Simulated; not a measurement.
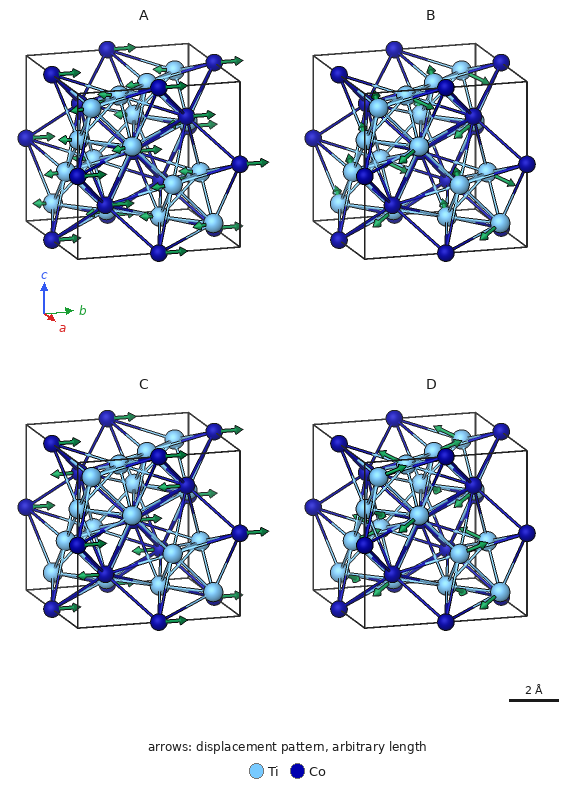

Four optical modes of solid Ti2Co at the zone centre, in no order (one member of each degenerate set). The green arrows are the displacements of the atoms (eigenvector over the root of the mass), of arbitrary overall length and sign. Style: ball-and-stick. Shown: the conventional cell (4 times the calculation's cell), slightly off an axis. Lengths and directions refer to the drawn axes.

Theory: DFT PBEsol, scalar-relativistic, plane waves, PAW. Settings: plane-wave cutoff 420 eV; k-point mesh 10 × 10 × 10; occupations gaussian; smearing width 0.2 eV; collinear spin.

The frequencies depend somewhat on the k-mesh and the smearing.

### Order them from the lowest to the highest frequency (imaginary ones first).

B (143i cm⁻¹), D (104i cm⁻¹), C (120 cm⁻¹), A (139 cm⁻¹). B, T₂u: The Co atoms stay at rest; atoms of one kind move against one another, with no net shift of their sublattice. D, E_u: The Co atoms stay at rest; atoms of one kind move against one another, with no net shift of their sublattice. C, T₂g: The Ti atoms stay at rest; all motion is along b; atoms of one kind move against one another, with no net shift of their sublattice. A, T₁u: The kinetic energy is shared as Co 61 %, Ti 39 %. The crystal is metallic in this run.
